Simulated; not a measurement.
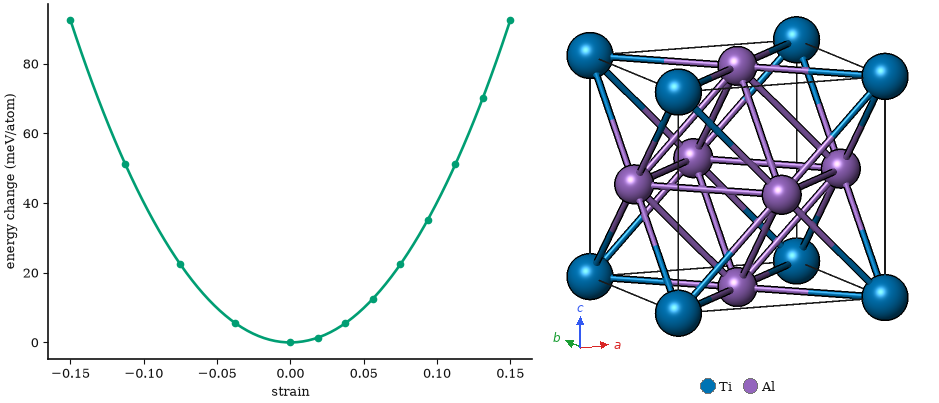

The plot gives the computed energy change against strain for TiAl₃, space group Pm-3m (No. 221). The cell is drawn beside the plot.

Structure:
```yaml
crystal:
  lattice:
    - [3.94834, 0.00000, 0.00000]
    - [0.00000, 3.94834, 0.00000]
    - [0.00000, 0.00000, 3.94834]
  atoms:
    - { symbol: Ti, position: [0.00000, 0.00000, 0.00000] }
    - { symbol: Al, position: [0.50000, 0.50000, 0.00000] }
    - { symbol: Al, position: [0.50000, 0.00000, 0.50000] }
    - { symbol: Al, position: [0.00000, 0.50000, 0.50000] }
```

Method: homogeneous strain of a crystal along one Voigt pattern with engineering shear, fractional coordinates fixed, by plane-wave density functional theory with PAW datasets, free energies less that of the undisturbed cell; scalar-relativistic. Level: PBEsol, no spin polarisation.

wave cutoff 420 eV; k mesh 12×12×12; occupations Gaussian; smearing width 0.15 eV; k shift (0, 0, 0) (mesh steps); start relaxed; strain pattern (0, 0, 0, 0, 1, 0) (xx yy zz yz xz xy with engineering shear).

The points at strain −0.1125, −0.0375, 0.075 and 0.15 follow from computed ones by symmetry.

**Is the given structure stable along this path?**

Yes: the energy rises on both sides of the starting structure, which is therefore a minimum along this path.

**Which elastic constant follows from the slope of the stress, and how large is it?**

The slope of stress against strain at the start, which at zero pressure is the clamped-ion constant C55, is 82.1 GPa.

The computed values:

| strain | energy change (meV/atom) |
| --- | --- |
| −0.1500 | 92.51 |
| −0.1125 | 51.09 |
| −0.0750 | 22.40 |
| −0.0375 | 5.53 |
| 0.0000 | 0.00 |
| 0.0187 | 1.37 |
| 0.0375 | 5.53 |
| 0.0562 | 12.50 |
| 0.0750 | 22.40 |
| 0.0937 | 35.19 |
| 0.1125 | 51.09 |
| 0.1312 | 70.06 |
| 0.1500 | 92.51 |

Time and hardware: 9 of the runs behind this (PBEsol single point; inputs of 4 atoms) took 2.2 to 7.3 s of wall time each (median 7.1 s), on one thread of Intel Xeon 6975P-C (Granite Rapids). Launch command: `dft run input.yaml --threads 1 --pin off --max-ram 2560MiB --backend cpu --events-out ev --progress --plain --runs-dir out`. The hosts were shared with other jobs. The program was a development build.
